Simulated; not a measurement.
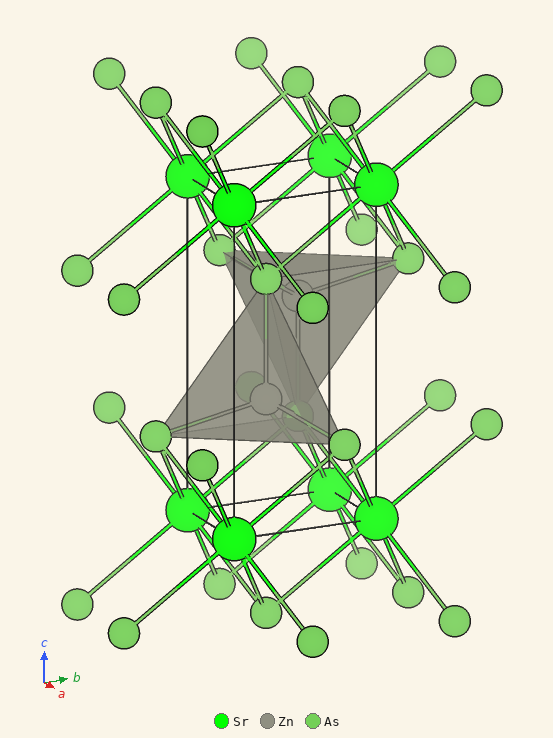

Drawn in the polyhedral manner and seen slightly off an axis. The parallelepiped is the conventional unit cell. Some atoms of the next cells are drawn as well. Cell: a = 4.13 Å, b = 4.13 Å, c = 7.10 Å, α = 90.00°, β = 90.00°, γ = 120.00°.

The initial geometry was a structure listed in the Materials Project. Earlier steps of the study may have refined or changed the cell and positions. It was the input of a calculation with the program.

Q: State composition, symmetry and coordination.

A: Its composition is SrZn2As2. The space group is P-3m1 (No. 164); the lattice is primitive hexagonal. This arrangement goes by the name CaAl₂Si₂ type. In the cell are 1 Sr, 2 Zn, 2 As, which makes 1 formula unit. The polyhedra are ZnAs4 tetrahedra; they share corners and edges. Sr is surrounded by six As in a distorted octahedral arrangement at about 3.1 Å. Zn bonds to four As in a tetrahedral arrangement at about 2.5 to 2.6 Å. Each As atom has four Zn and three Sr (about 2.5 to 2.6 Å to Zn, 3.1 Å to Sr) around it.

Results below were computed with an electronic-structure code, DFT LDA, scalar-relativistic, plane waves, PAW; the settings were a basis cut at 420 eV, 12×12×6 k-points, Gaussian smearing of 0.01 eV, no spin polarisation.

Q: Is it conducting or gapped at this level?

A: A semiconductor at this level, with a gap of 0.32 eV, direct.

Q: How are the electrons shared out in a Bader analysis?

A: Sr +1.29 e; Zn +0.41 e; As -1.05 e.

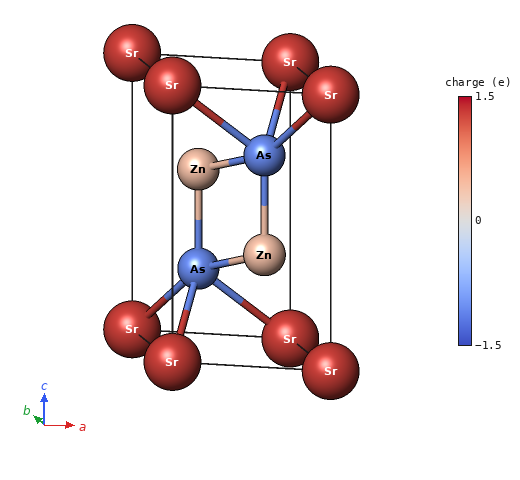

The atoms coloured by those charges. The run's cell of 5 atoms is drawn.

Q: Is the structure in equilibrium?

A: Yes. All forces vanish to within 0.01 eV/Å. The pressure is 0.0 GPa, close to zero.

Run time: a run of the LDA single point behind this (5 atoms in its input) took 59 s (wall time) on 2 threads of Arm Neoverse V2, with a peak memory of 0.94 GiB. Command: `dft run input.yaml --threads 2 --pin off --max-ram 5120MiB --backend cpu --events-out ev --progress --plain --runs-dir out`. The host was shared, and the program was a development build.
